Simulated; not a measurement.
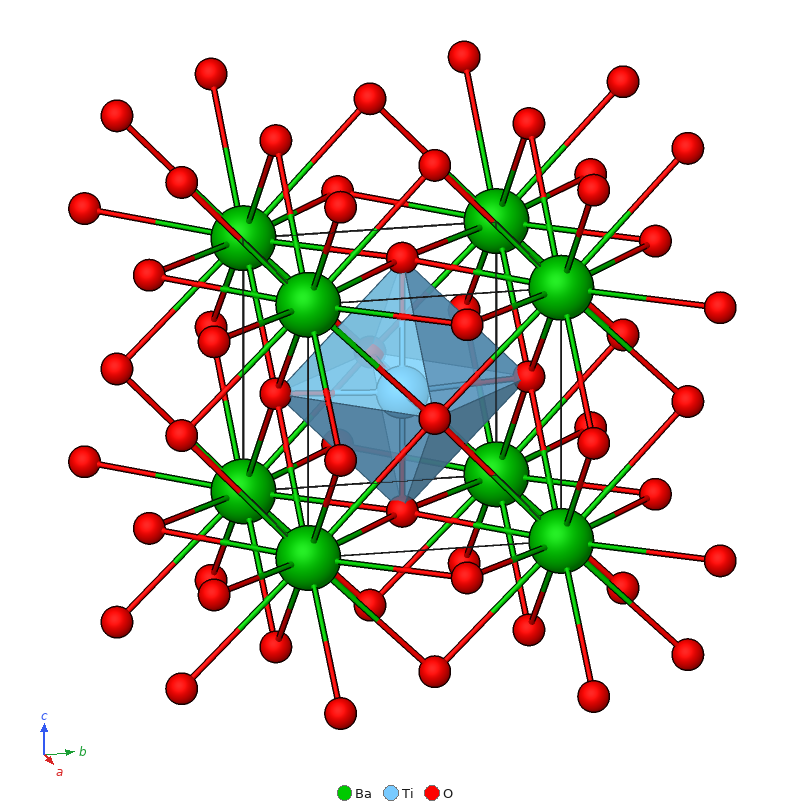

BaTiO3, space group P4mm (No. 99), a = 4.000 Å, b = 4.000 Å, c = 4.018 Å, α = 90.00°, β = 90.00°, γ = 90.00°. Shown here is a polyhedral view of the crystal, taken slightly off an axis. The conventional unit cell is outlined; an atom on or near a face, edge or corner is repeated at each equivalent position. Some neighbours outside the box are added. This one geometry was run with six functionals. The cell is a structure as deposited in the Crystallography Open Database.

Alike in all runs: unnamed code; potentials built-in PAW; cutoff 420 eV; k mesh 4 × 4 × 4 on the run's cell of 5 atoms; occupations fermi-dirac, width 0.05 eV; no spin polarisation; no spin-orbit coupling.

| level | pressure (GPa) | gap (eV) |
| --- | --- | --- |
| PBE | 2.4 | 1.83 |
| B3LYP5 | 2.6 | 3.56 |
| LC-wPBE | -4.9 | 8.49 |
| HSE06 | ? | ? |
| PBEsol0 | -7.6 | 3.93 |
| wPBEh | -2.5 | 3.22 |

What does HSE06 give?

Pressure -3.0 GPa; gap 3.24 eV. That is between LC-wPBE and wPBEh in pressure.

Order the levels by the equilibrium volume that these pressures point to, smallest first.

PBEsol0 (-7.6 GPa), LC-wPBE (-4.9 GPa), HSE06 (-3.0 GPa), wPBEh (-2.5 GPa), PBE (2.4 GPa), B3LYP5 (2.6 GPa). A higher pressure at one volume points to a larger equilibrium volume, as long as the bulk moduli are alike; rows a few tenths of a GPa apart can't be told apart.

Gaps are the least found among the computed k-points, which can miss the band edges.

Notes on single rows: PBE and B3LYP5: the pressure holds a Pulay correction of +0.5 GPa for the finite cutoff; LC-wPBE: the pressure holds a Pulay correction of +0.6 GPa for the finite cutoff; HSE06, PBEsol0 and wPBEh: the pressure holds a Pulay correction of +0.4 GPa for the finite cutoff.

Caveat: rows whose functional differs from that of their potentials carry a shift in pressure and volume, which can reorder them.

Wall times with 5 atoms in the input: PBE single point, 2.3 s; wPBEh single point, 29 s; B3LYP5 single point, 35 s; HSE06 single point, 38 s; PBEsol0 single point, 38 s; LC-wPBE single point, 43 s. They ran on 2 threads of various Arm Neoverse and Intel Xeon processors. Launch command of the longest: `dft run input.yaml --threads 2 --pin off --max-ram 5632MiB --backend cpu --events-out ev --progress --plain --runs-dir out`. Each time covers all that its run computed. The hosts were shared, and the program was a development build.
